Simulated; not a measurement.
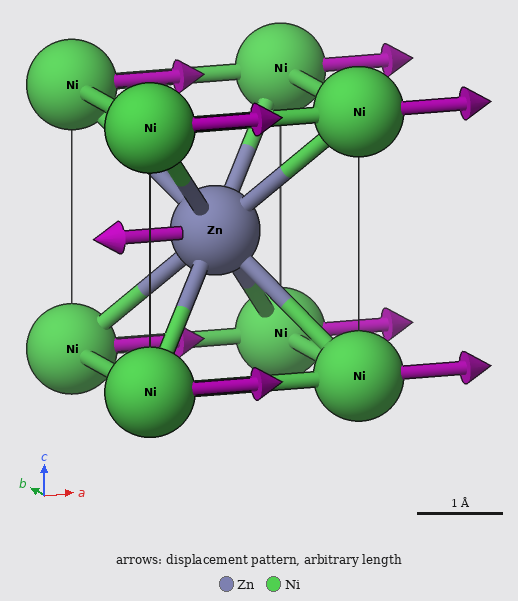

The lowest optical mode of crystalline ZnNi, space group P4/mmm (No. 123), at the zone centre. Displacements are drawn as purple arrows; their common scale and sign are arbitrary. The picture is a ball-and-stick view of the cell of the calculation, seen slightly off an axis.

The calculation used DFT LDA, scalar-relativistic, plane waves, PAW. (plane-wave cutoff 420 eV; k-point mesh 16 × 16 × 14; occupations fermi dirac; smearing width 0.15 eV; no spin polarisation)

The frequencies depend somewhat on the k-mesh and the smearing.

**Is this crystal at a minimum with respect to the drawn distortion?**

Yes: this softest mode has a real frequency, and so have all others here. That speaks for this wave vector alone: the rest of the zone isn't judged here. This is the E_u mode (doubly degenerate; one member of the set is drawn) at 230 cm⁻¹, the lowest optical level, infrared-active by symmetry. The Ni sublattice moves against the Zn sublattice, along a; the kinetic energy is shared as Ni 53 %, Zn 47 %. In this calculation the crystal has no gap, so free carriers would screen its infrared response.

Limits of the set-up: an element that often carries a moment was run without spin polarisation.

Time and hardware: a run of the LDA phonon calculation behind this took 1.9 min on one thread of Arm Neoverse V2, with a peak memory of 1.2 GiB. Command: `dft run input.yaml --threads 1 --pin off --max-ram 3072MiB --backend cpu --events-out ev --progress --plain --runs-dir out`. The host was shared, and the program was a development build.
